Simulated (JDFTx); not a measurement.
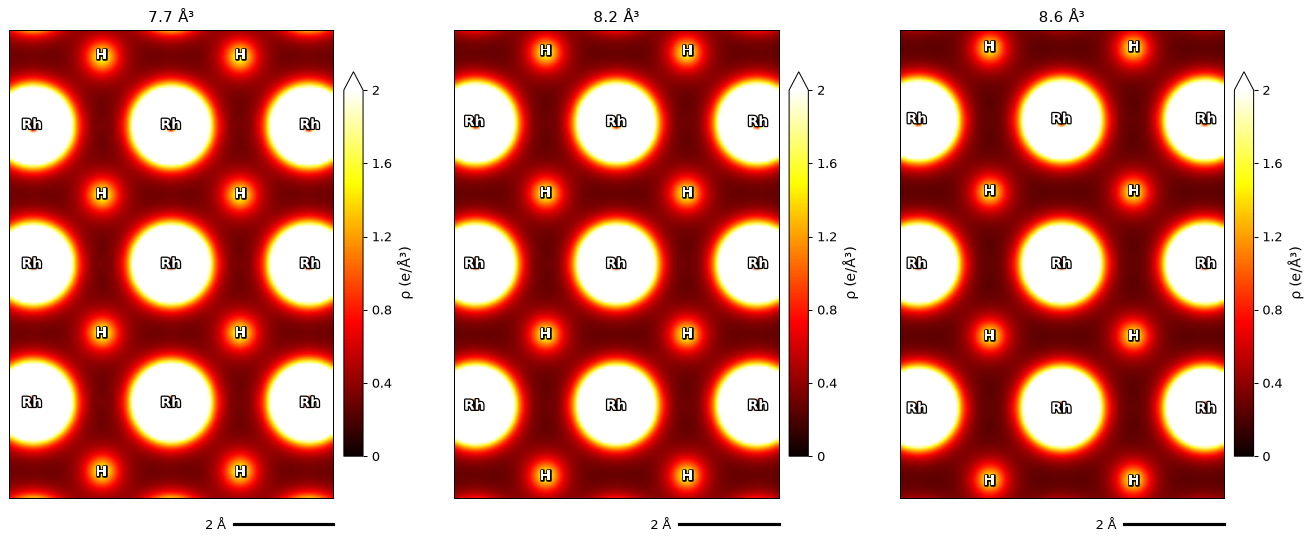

HRh. The valence electron density of cells scaled evenly to different volumes (given per atom above each panel), on the (110) plane of each (indices in the axes of the cell below), at one length scale and on one colour scale.

A structure from a database of computed crystals, not necessarily the ambient phase.

Level of theory: Kohn-Sham DFT of a periodic cell, PBE, PseudoDojo-SR-PBE-0.5-standard in JDFTx.

The density is the valence pseudo-density of a pseudopotential calculation; it isn't the true density close to the nuclei.

The largest cell:

```xyz
2
Lattice="0.0000 2.0519 2.0519 2.0519 0.0000 2.0519 2.0519 2.0519 0.0000" Properties=species:S:1:pos:R:3 pbc="T T T"
Rh    0.0000    0.0000    0.0000
H     2.0519    2.0519    2.0519
```

| volume (Å³/atom) | Rh–H contact in the plane (Å) | ρ at its midpoint (e/Å³) | pressure (GPa) | 
| --- | --- | --- | --- |
| 7.66 | 1.971 | 0.757 | 19.9 | 
| 7.82 | 1.985 | ? | ? | 
| 8.15 | 2.012 | 0.685 | 2.5 | 
| 8.64 | 2.052 | 0.622 | −9.8 | 

Estimate the missing row, and compare with the calculation.

Answer. Over the known rows ln ρ falls by 2.43 per Å of Rh–H distance (a least-squares line), which gives 0.732 e/Å³ at 1.985 Å; the calculation gives 0.732 e/Å³. For the pressure, a straight line in volume between the neighbouring rows gives 14.2 GPa; the calculation gives 13.5, lower because pressure rises ever faster on compression.

Time and hardware: 4 timed runs behind this (PBE equation of state; inputs of 2 atoms) needed 35 to 62 s of wall time each, on one thread of Arm Neoverse V1. Launch command: `jdftx -c 1 -i HRh.in -o HRh.out`. The hosts were shared with other jobs, which can slow a run.
